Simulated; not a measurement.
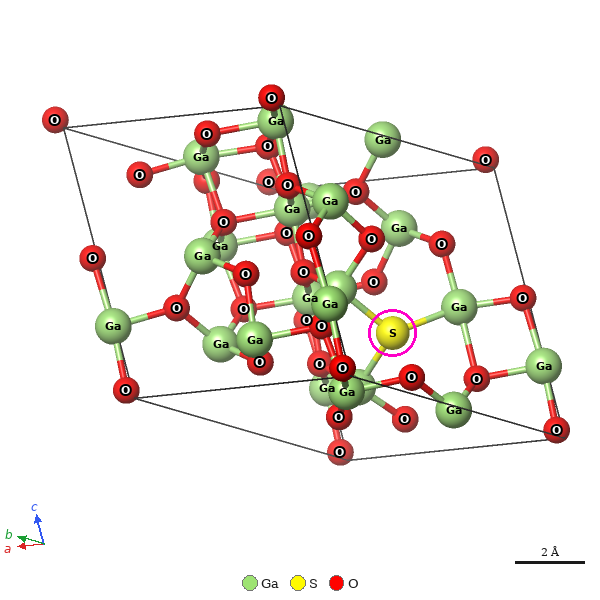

We look at a ball-and-stick model of the crystal from a general direction. The frame is the supercell; atoms at its boundary are shown with their periodic copies. The host is Ga₂O₃, in a cell of 40 sites, and the cell is neutral. A ring marks the defect's site.

**Which defect is modelled here, and what are its neighbours?**

Sulfur on an oxygen site (a substitutional impurity). It is bonded to three Ga at about 2.1 Å.

The atoms were relaxed in the host's cell with DFT PBEsol, scalar-relativistic, plane waves, PAW.

The PBEsol relaxation behind this (40 atoms in its input) needed 49 s of wall time on 8 threads of AMD EPYC 9B14 (Zen 4), with a peak memory of 2.1 GiB. The machine was shared with other jobs. The program was a development build.
